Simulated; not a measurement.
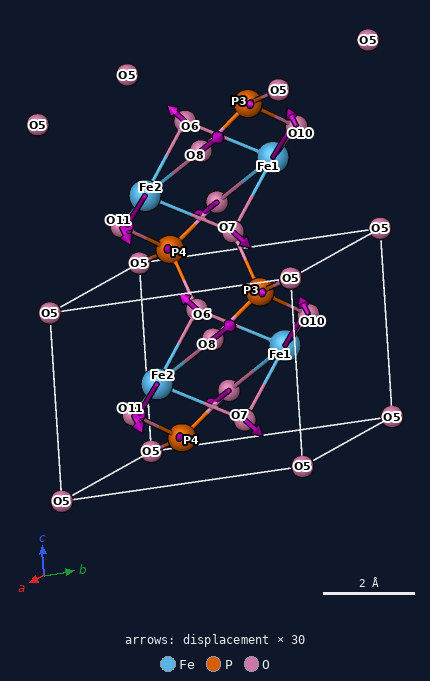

This is a relaxation of crystalline Fe$_{2}$P$_{2}$O$_{7}$ (set up in P-1). The starting structure is drawn; purple arrows show the displacements (the part carried along by the change of the cell is left out), 30 times their true length.

A ball-and-stick model of the cell of the calculation, repeated 1 × 1 × 2 with one cell outlined, seen slightly off an axis.

The start is a measured structure.

Method: DFT, PAW plane waves, PBE+U. Settings: plane-wave cutoff 420 eV; k-point mesh 4 × 4 × 4; occupations fermi dirac; smearing width 0.1 eV; mesh shifted by (0.5, 0.5, 0.5); collinear spin; U = 6.94 eV on Fe d; cell and atoms relaxed; force threshold 0.03 eV/Å; at most 80 steps.

> Which element moves most?

Iron: up to 0.062 Å, against 0.040 Å for oxygen.

> Describe the change and its energy.

The largest moves relative to the cell, 0.062 Å, are those of Fe atoms. By element the largest moves are Fe 0.062 Å, O 0.040 Å, P 0.008 Å. The volume changes by +8.0 %, with a 5.246 → 5.310 Å (+1.2 %), b 5.472 → 5.702 Å (+4.2 %), c 4.484 → 4.605 Å (+2.7 %), α 82.0° → 81.1°, β 81.0° → 80.5°, γ 103.6° → 103.2°. Among the contacts that change: Fe–O 2.512 → 2.717 Å, Fe–O 2.139 → 2.213 Å, Fe–O 2.130 → 2.200 Å, O–P 1.548 → 1.599 Å. Bond angles that change, for instance: O–Fe–O 88.3° → 91.7°, O–Fe–O 153.8° → 150.9°, O–Fe–O 163.0° → 165.8°. The space group stays P-1 (No. 2). After 15 accepted moves (20 points after the start) the energy has fallen by 30.3 meV per atom. Largest force component: 1.2 eV/Å at the start, 0.0048 eV/Å at the end. The pressure goes from 12.60 to 0.01 GPa. The line search rejected the trial steps at points 11, 15 of the run, counted from 0. The SCF was repeated 3 times at an unchanged geometry on a basis and grid sized afresh for the cell, which shifted the energy by 4.3 meV per atom at most.

Timing: the run behind this (11 atoms in its input) took 25 min on 2 threads of Arm Neoverse V2. Command: `dft run input.yaml --threads 2 --pin off --max-ram 4096MiB --backend cpu --events-out ev --progress --plain --runs-dir out`. The host was shared, so the time is rough. The program was a development build.
